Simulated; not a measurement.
A periodic structure is given below.

Space group Cmcm (No. 63). a = 4.585 Å, b = 9.666 Å, c = 4.431 Å, α = 90.00°, β = 90.00°, γ = 90.00°
| atom | site | symmetry | x | y | z |
| --- | --- | --- | --- | --- | --- |
| Li | 4c | m2m | 0.5000 | 0.2586 | 0.7500 |
| Li | 4c | m2m | 0.0000 | 0.4101 | 0.7500 |
| Al | 4c | m2m | 0.0000 | 0.0750 | 0.7500 |

Say what kind of structure these coordinates give.

Answer. Formula: Li2Al. Space group: Cmcm (No. 63). Lattice: base-centred orthorhombic. With Z = 4, the cell contains 8 Li, 4 Al. Within bonding distance, the neighbour counts come to Li 8 and Al 8.

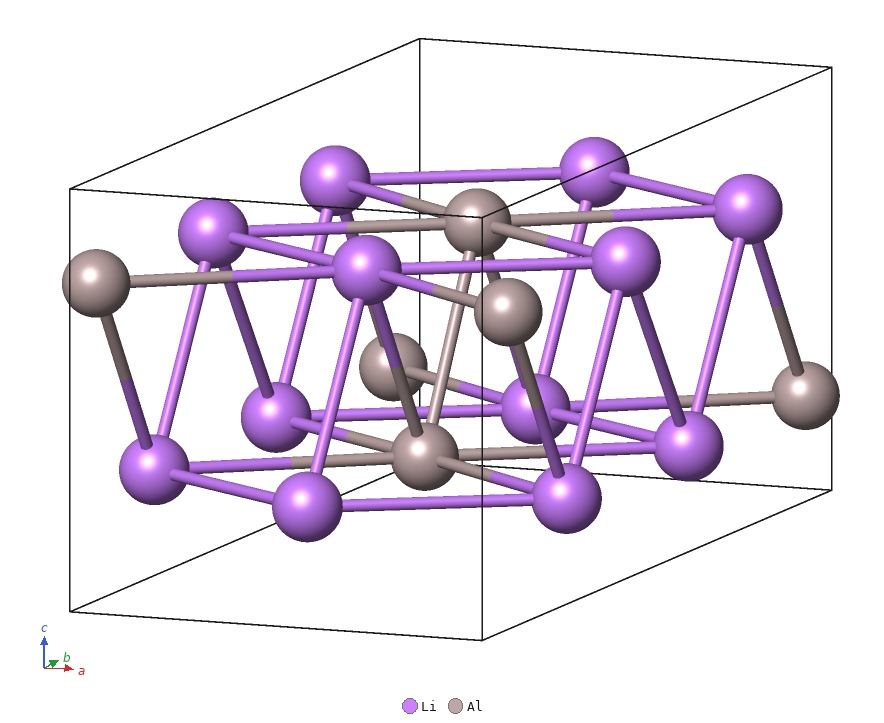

Structure drawing (ball-and-stick), viewed slightly off an axis. Lines trace the edges of the conventional unit cell.

The model was built from a structure listed in the Materials Project. Earlier steps of the study may have refined or changed the cell and positions. It was run through an electronic-structure code as a DFT input.

Time and hardware: the PBE single point behind this (6 atoms in its input) took 1.4 s of wall time on one thread of Intel Xeon Platinum 8581C (Emerald Rapids), with a peak memory of 0.39 GiB. The host was shared, so the time is rough. The program was a development build.
